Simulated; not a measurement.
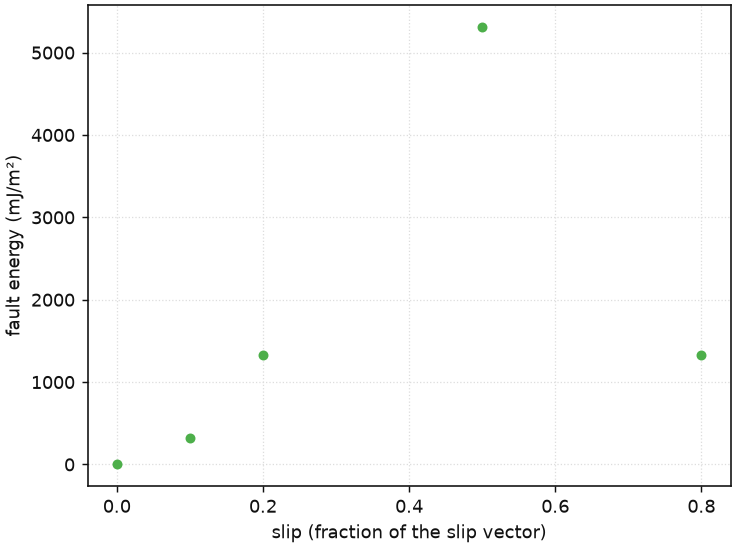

The figure shows the fault energy against slip for ScAl₃, space group Pm-3m (No. 221).

Starting cell:
```
CELL_PARAMETERS angstrom
0.00000 -4.07130 0.00000
0.00000 0.00000 -4.07130
12.21390 0.00000 0.00000
ATOMIC_POSITIONS crystal
Sc 0.00000 0.00000 0.24998
Sc 0.00000 0.00000 0.58332
Sc 0.00000 0.00000 0.91665
Al 0.00000 0.50000 0.08332
Al 0.00000 0.50000 0.41665
Al 0.00000 0.50000 0.74998
Al 0.50000 0.50000 0.24998
Al 0.50000 0.50000 0.58332
Al 0.50000 0.50000 0.91665
Al 0.50000 0.00000 0.08332
Al 0.50000 0.00000 0.41665
Al 0.50000 0.00000 0.74998
```

Method: rigid slide of a crystal across a plane by tilting cell vector c, one fault a cell, unrelaxed, by plane-wave density functional theory with PAW datasets, free energies less that of the undisturbed cell; scalar-relativistic. Level: PBEsol, no spin polarisation.

wave cutoff 420 eV; k mesh 12×12×4; occupations Gaussian; smearing width 0.15 eV; k shift (0, 0, 0) (mesh steps); start relaxed; height of the cut 0 (fraction of cell vector c); slip vector (1, 0) (multiples of cell vectors a and b).

The points at slip 0.6 and 0.8 follow from computed ones by symmetry.

The points at slip 0.3, 0.4 and 0.6 are left out of the plot. What values does the calculation give there?

| slip (fraction of the slip vector) | fault energy (mJ/m²) |
| --- | --- |
| 0.3 | 2946.5 |
| 0.4 | 4589.4 |
| 0.6 | 4589.4 |

Note: atoms far too close at some points of the scan.

Timing: 6 of the runs behind this (PBEsol single point; inputs of 12 atoms) needed 34 s to 1.8 min of wall time each (median 1.7 min), on 2 threads of Arm Neoverse V1. Launch command: `dft run input.yaml --threads 2 --pin off --max-ram 5120MiB --backend cpu --events-out ev --progress --plain --runs-dir out`. The hosts were shared, so the times are rough. The program was a development build.
